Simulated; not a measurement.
# HgO2: what the fields show

The calculation's input:

```
crystal:
  lattice:
    - [3.0199801798, -2.1437672238, -0.5719505707]
    - [3.0199801798, 2.1437672238, -0.5719505707]
    - [-2.3994794391, 0.0, 4.2929772726]
  atoms:
    - { symbol: Hg, position: [0.0, 0.0, 0.0] }
    - { symbol: O, position: [0.4403617692, 0.4403617692, 0.3127041493] }
    - { symbol: O, position: [0.5596382308, 0.5596382308, 0.6872958507] }
basis:
  ecutwfc: 500
kpoints:
  mp_grid: { grid: [8, 8, 8] }
hamiltonian:
  xc: r2scan
scf:
  occupations: { method: gaussian, width: 0.02 }
output:
  forces: true
  stress: true
  eigenvalues: true
  write_density: true
  write_potential: true
  elf: true
  volumetric_format: npy
relax:
  adjacent_minimum: "off"
  f_tol: 0.01
  max_steps: 30
  cell: { stress_tol: 0.1, fix: [volume] }
```

Launched as:

```sh
dft run input.yaml --threads 1 --pin off --max-ram 2560MiB --backend cpu --events-out ev --progress --plain --runs-dir out
```

Below, planes, directions and counts refer to the conventional cell (a = 6.15 Å, b = 4.30 Å, c = 4.75 Å, α = 90.00°, β = 127.86°, γ = 90.00°).

The fields are those of the relaxed geometry.

Space group C2/m; changed on purpose from its base cell (volume × 1.06, shape and atoms relaxed).

Computed with DFT r2SCAN, scalar-relativistic, plane waves, PAW.

Core electrons are frozen (PAW), and the valence fields are smoothed inside the atomic spheres.

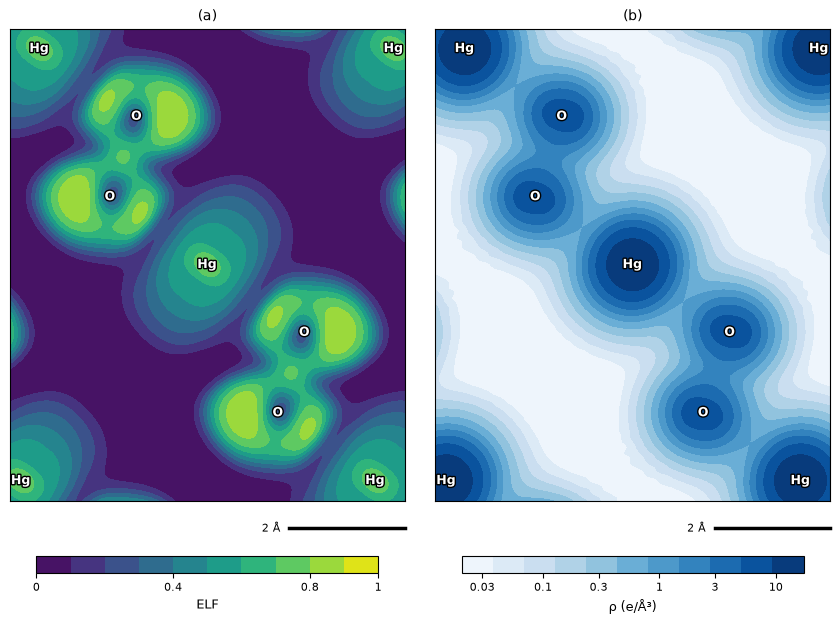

Figure 1. (a) ELF; (b) valence electron density on the (010) plane of the conventional cell.

Describe what can be read from this map.

Answer. The plane passes through Hg and O nuclei. O–O (1.47 Å): the density is about 1.8 e/Å³ at the midpoint; the ELF peaks at about 0.70 between the atoms. Hg–O (2.06 Å): ρ at the midpoint is about 0.83 e/Å³; the ELF peaks at about 0.85 in the valence shell of O, 0.6 Å from its nucleus, and drops to about 0.20 between the two atoms (no shared electron pair shows on this line). Between the atoms the lowest density in this plane is 0.005 e/Å³. The ELF also peaks beside O, away from the bonds: lone-pair regions. The features right at Hg lie inside the PAW spheres, where the map follows smoothed inner orbitals and isn't to be read closely.

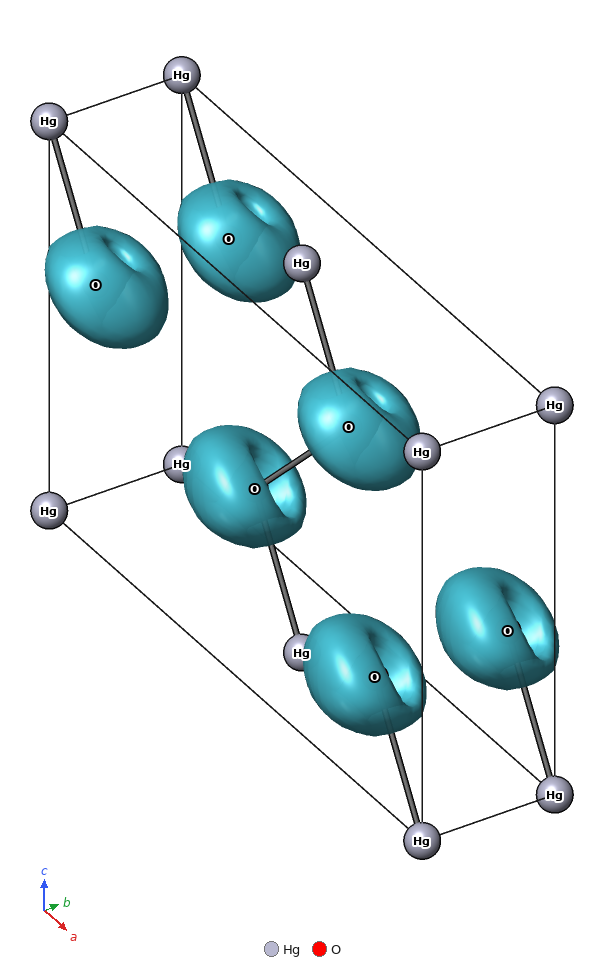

Figure 2. Isosurface of the electron localisation function at 0.75 (cyan), seen slightly off an axis. Only the valence region is drawn (cores and ρ < 0.01 e/Å³ removed). Sticks mark near contacts.

What do the ELF domains correspond to?

Answer. At this value the surface marks out four regions wrapped around O (the valence shell of each), counted in one cell of 6 atoms. Any copies at cell faces, edges or corners count once.

Does the calculation give a band gap?

Answer. It is gapped, with a Kohn–Sham gap of 0.89 eV on the k-point mesh (the band edges may lie off the mesh, which would make the gap smaller).

Cost: the r2SCAN fixed-volume relaxation behind this (3 atoms in its input) took 1.8 min of wall time on one thread of Arm Neoverse V1. The host was shared, so the time is rough. The program was a development build.
